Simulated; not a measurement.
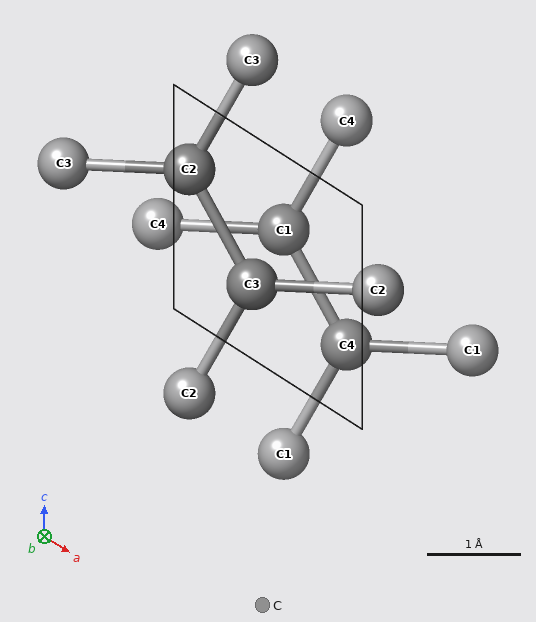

Fig. 1: The structure as given in the input (ball-and-stick view of the cell of the calculation, along the b axis; neighbours outside the cell are drawn fainter; atoms are numbered from 1 in the order of the input). An atom can appear more than once, as a periodic image.

**Two runs on C**

System: C (4 atoms in the cell).
Method of run A: DFT PBEsol, scalar-relativistic, plane waves, PAW, no spin polarisation.

The structure derives from a Materials Project entry. Text and figures count atoms from 1; the logs count them from 0 in places.

### Input, run A
```yaml
crystal:
  lattice:
    - [2.4587444254, 0.0, 0.0]
    - [-1.2289376231, 7.6288960467, 0.0]
    - [-1.2298068023, -0.5944682481, 2.0449312873]
  atoms:
    - { symbol: C, position: [0.5833903114, 0.7500378555, 0.6667140834] }
    - { symbol: C, position: [0.0833146005, 0.2499621445, 0.6666383725] }
    - { symbol: C, position: [0.4166096886, 0.2499621445, 0.3332859166] }
    - { symbol: C, position: [0.9166853995, 0.7500378555, 0.3333616275] }
basis:
  ecutwfc: 420
kpoints:
  mp_grid: { grid: [14, 5, 17] }
hamiltonian:
  xc: pbesol
scf:
  occupations: { method: gaussian, width: 0.1 }
output:
  forces: true
  stress: true
  eigenvalues: true
```

Launched with:
```bash
dft run input.yaml --threads 2 --pin off --max-ram 5120MiB --backend cpu --events-out ev --progress --plain --runs-dir out
```

Hardware: 2 threads of Intel Xeon @ 2.50GHz (Skylake/Cascade Lake), 189 GiB of memory available, shared host.

### Output, shortened to warnings, some set-up lines, iterations and results (run A)
```
Warning: crystal.symmetry: narrowed to the stabiliser of the k-point mesh — unitary ops 8 → 2; excluded 6 operations that carry a point of the 14×5×17 mesh (shift [0, 0, 0]) off the mesh (the run samples exactly the mesh kpoints.mp_grid names, as under crystal.symmetry.detect: false, and its converged state has the mesh's symmetry, not the crystal's; ε∞, the Born charges and the force constants …
Basis set: ecut = 420 eV, 727 PW (Γ), exchange–correlation on 36×108×36 points (8 copies of the dense FFT grid, shifted against one another)
Symmetry: 2 space group operations
k-points: 596 of 1190
Initial density: superposition of atomic densities (neutral atoms: chi_scale 0, normalization atom), corrected by the library's trained network
[...]
SCF iter   1: F=—  HF=-986.762580 eV  |F-HF|=—  |Δ(HF+E_count)|=         —  Δρ=3.61e-3  dr2=2.55e-3  ethr=1.77e-3  ⟨swp⟩=5.6  Hψ=39860  notcnv=0
SCF iter   2: F=—  HF=-986.762659 eV  |F-HF|=—  |Δ(HF+E_count)|=   7.88e-5  Δρ=1.64e-3  dr2=4.83e-4  ethr=1.60e-5  ⟨swp⟩=2.0  Hψ=15374  notcnv=0
SCF iter   3: F=—  HF=-986.762753 eV  |F-HF|=—  |Δ(HF+E_count)|=   9.36e-5  Δρ=1.07e-4  dr2=1.17e-6  ethr=3.02e-6  ⟨swp⟩=2.4  Hψ=12141  notcnv=0
SCF iter   4: F=—  HF=-986.762760 eV  |F-HF|=—  |Δ(HF+E_count)|=   7.51e-6  Δρ=2.48e-5  dr2=6.62e-8  ethr=7.31e-9  ⟨swp⟩=2.6  Hψ=12292  notcnv=0
SCF iter   5: F=-986.762761 eV  HF=-986.762761 eV  |F-HF|=2.21e-8  |Δ(HF+E_count)|=   2.33e-7  Δρ=5.43e-6  dr2=2.76e-8  ethr=4.14e-10  ⟨swp⟩=2.0  Hψ=11848  notcnv=0
SCF iter   6: F=-986.762761 eV  HF=-986.762761 eV  |F-HF|=1.31e-9  |Δ(HF+E_count)|=   6.11e-9  Δρ=1.52e-6  dr2=2.41e-9  ethr=1.72e-10  ⟨swp⟩=2.8  Hψ=26144  notcnv=0
SCF 1 converged in 6 iterations: F = -986.762761 eV  dr2 = 2.41e-9
SCF converged after 6 iterations
Free energy (F): -986.762761 eV
Harris-Foulkes:  -986.762761 eV  (|F-HF|=1.31e-9)
Internal energy: -986.762760 eV  (E = F + TS)
E sigma→0 (E₀):  -986.762761 eV
Entropy (-TS):   -0.000000 eV (-0.000 meV/atom)
Fermi energy:    6.190792 eV
--- Per-component energies (eV) ---
  E_band       = -49.937559
  E_kinetic    = 363.242424
  E_local      = -709.510913  (includes V_loc(G=0)·N_el)
  E_nonlocal   = 109.672960
  E_hartree    = 225.503354
  E_xc         = -190.330971
  E_vxc        = -236.540956  (∫ρ·V_xc dr)
  E_paw        = -381.924314  (= ΣΔE_a)
  E_vpaw       = -27.807466  (= ΣTr[D̂ρ^β])
  E_aug_tail   = 0.000034  (compensation charges beyond the density's cutoff)
  E_ewald      = -403.499735
  E_core_change = 0.084402  (= ΣΔE_core)
  E_smearing   = -0.000000  (= −TS)
  E_closure    = -0.000000  (closes the sum)
  Σ components = -986.762761   (vs F -986.762761, Δ=0.00e0)
--- Forces (eV/Å), atoms counted from 1 ---
  atom   1  C      0.01326287    -0.00520348     0.01767974
  atom   2  C      0.01326280    -0.00506086     0.01772134
  atom   3  C     -0.01326287     0.00520348    -0.01767974
  atom   4  C     -0.01326280     0.00506086    -0.01772134
  max |Σ_I F_I| component: 1.73e-18 eV/Å
--- Stress (GPa, compression-positive) ---
        0.112840      -0.030796       0.106344
       -0.030796       0.078218       0.079576
        0.106344       0.079574      -0.172830
  P = ⅓ Tr σ = 0.0061 GPa (0.061 kbar)
```

The input of run B differs as follows (lines with − go, lines with + come):
```diff
-basis:
-  ecutwfc: 420
+  dispersion: d3bjatm
+accuracy: low
```

What does this change do to the results?

The total energies belong to different models, so their difference says nothing on which is more stable or more accurate. The pressure goes from 0.01 to −0.60 GPa. The number of SCF iterations is the same.

### Output, shortened to warnings, some set-up lines, iterations and results (run B)
```
Warning: crystal.symmetry: narrowed to the stabiliser of the k-point mesh — unitary ops 8 → 2; excluded 6 operations that carry a point of the 14×5×17 mesh (shift [0, 0, 0]) off the mesh (the run samples exactly the mesh kpoints.mp_grid names, as under crystal.symmetry.detect: false, and its converged state has the mesh's symmetry, not the crystal's; ε∞, the Born charges and the force constants …
Basis set: ecut = 420 eV, 727 PW (Γ), exchange–correlation on 36×108×36 points (8 copies of the dense FFT grid, shifted against one another)
Symmetry: 2 space group operations
k-points: 596 of 1190
Initial density: superposition of atomic densities (neutral atoms: chi_scale 0, normalization atom), corrected by the library's trained network
[...]
SCF iter   1: F=—  HF=-987.132329 eV  |F-HF|=—  |Δ(HF+E_count)|=         —  Δρ=3.61e-3  dr2=2.55e-3  ethr=1.77e-3  ⟨swp⟩=5.6  Hψ=39860  notcnv=0
SCF iter   2: F=—  HF=-987.132408 eV  |F-HF|=—  |Δ(HF+E_count)|=   7.88e-5  Δρ=1.64e-3  dr2=4.83e-4  ethr=1.60e-5  ⟨swp⟩=2.0  Hψ=15374  notcnv=0
SCF iter   3: F=—  HF=-987.132502 eV  |F-HF|=—  |Δ(HF+E_count)|=   9.36e-5  Δρ=1.07e-4  dr2=1.17e-6  ethr=3.02e-6  ⟨swp⟩=2.4  Hψ=12141  notcnv=0
SCF iter   4: F=—  HF=-987.132509 eV  |F-HF|=—  |Δ(HF+E_count)|=   7.51e-6  Δρ=2.48e-5  dr2=6.62e-8  ethr=7.31e-9  ⟨swp⟩=2.6  Hψ=12292  notcnv=0
SCF iter   5: F=-987.132509 eV  HF=-987.132509 eV  |F-HF|=2.21e-8  |Δ(HF+E_count)|=   2.33e-7  Δρ=5.43e-6  dr2=2.76e-8  ethr=4.14e-10  ⟨swp⟩=2.0  Hψ=11848  notcnv=0
SCF iter   6: F=-987.132509 eV  HF=-987.132509 eV  |F-HF|=1.31e-9  |Δ(HF+E_count)|=   6.11e-9  Δρ=1.52e-6  dr2=2.41e-9  ethr=1.72e-10  ⟨swp⟩=2.8  Hψ=26144  notcnv=0
SCF 1 converged in 6 iterations: F = -987.132509 eV  dr2 = 2.41e-9
SCF converged after 6 iterations
Free energy (F): -987.132509 eV
Harris-Foulkes:  -987.132509 eV  (|F-HF|=1.31e-9)
Internal energy: -987.132509 eV  (E = F + TS)
E sigma→0 (E₀):  -987.132509 eV
Entropy (-TS):   -0.000000 eV (-0.000 meV/atom)
Fermi energy:    6.190792 eV
--- Per-component energies (eV) ---
  E_band       = -49.937559
  E_kinetic    = 363.242424
  E_local      = -709.510913  (includes V_loc(G=0)·N_el)
  E_nonlocal   = 109.672960
  E_hartree    = 225.503354
  E_xc         = -190.330971
  E_vxc        = -236.540956  (∫ρ·V_xc dr)
  E_paw        = -381.924314  (= ΣΔE_a)
  E_vpaw       = -27.807466  (= ΣTr[D̂ρ^β])
  E_aug_tail   = 0.000034  (compensation charges beyond the density's cutoff)
  E_ewald      = -403.499735
  E_disp       = -0.369749  (pairwise vdW)
  E_core_change = 0.084402  (= ΣΔE_core)
  E_smearing   = -0.000000  (= −TS)
  E_closure    = -0.000000  (closes the sum)
  Σ components = -987.132509   (vs F -987.132509, Δ=0.00e0)
--- Forces (eV/Å), atoms counted from 1 ---
  atom   1  C      0.01329913    -0.00520769     0.01770032
  atom   2  C      0.01329906    -0.00506833     0.01774097
  atom   3  C     -0.01329913     0.00520769    -0.01770032
  atom   4  C     -0.01329906     0.00506833    -0.01774097
  max |Σ_I F_I| component: 1.73e-18 eV/Å
--- Stress (GPa, compression-positive) ---
        0.017399      -0.031086       0.107338
       -0.031086      -1.439002      -0.333392
        0.107338      -0.333394      -0.389518
  P = ⅓ Tr σ = -0.6037 GPa (-6.037 kbar)
```

### The two runs side by side

```csv
quantity,run A,run B
outcome,converged,converged
free energy per atom (eV),−246.6907,−246.7831
gap on the mesh (eV),0.57,0.57
pressure (GPa),0.01,−0.60
largest force (eV/Å),0.023,0.023
SCF iterations,6,6
irreducible k-points,596,596
plane waves at Γ,727,727
wall time (shared host),17 s,17 s
```

For both runs: Warnings: the k-point mesh lowers the symmetry that the run can use. For run B: These settings are looser than, or depart from, a standard set-up, so the numbers are not reference values for this system. The input asks for low accuracy. The mesh needn't hold the band edges, so the true gap of this method can differ.
